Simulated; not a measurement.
Given this structure:

```
W Se
1.0
     3.27890    0.00000    0.00000
    -1.63945    2.83961    0.00000
     0.00000    0.00000   12.79759
W Se
2 4
Direct
  0.66667 0.33333 0.25000
  0.33333 0.66667 0.75000
  0.33333 0.66667 0.38163
  0.66667 0.33333 0.88163
  0.33333 0.66667 0.11837
  0.66667 0.33333 0.61837
```

### Before looking at a picture, describe the arrangement of atoms.

Its composition is WSe2. The space group is P6_3/mmc (No. 194); the lattice is primitive hexagonal. The arrangement is known as 2H molybdenite (MoS₂) type. With Z = 2, the cell contains 2 W, 4 Se. The polyhedra are WSe6 trigonal prisms; they share edges. About every W there are six Se in a trigonal prismatic arrangement at 2.53 Å. Se is linked to three W in a trigonal pyramidal arrangement at 2.53 Å. Not all metal-metal contacts are counted. The bonds build WSe2 layers parallel to (001).

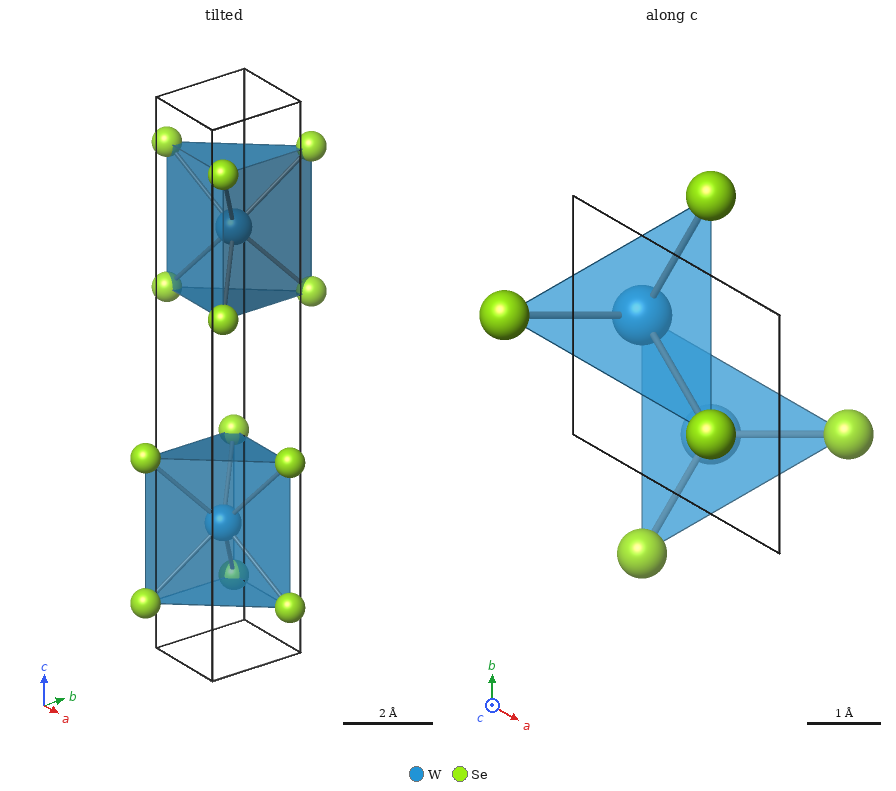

Crystal structure, polyhedral style, seen slightly off an axis and along the c axis. The parallelepiped is the conventional unit cell. Some atoms of the next cells are drawn as well. Colours: tungsten blue, selenium green.

Origin of the cell: a structure listed in the Materials Project. What is shown is the relaxed result from DFT PBE+D3(BJ), scalar-relativistic, plane waves, PAW.

A run of the PBE+D3(BJ) cell relaxation behind this (6 atoms in its input) took 15 s (wall time) on one thread of Arm Neoverse V2. Launch command: `dft run input.yaml --threads 1 --pin off --max-ram 2560MiB --backend cpu --events-out ev --progress --plain --runs-dir out`. The host was shared, and the program was a development build.
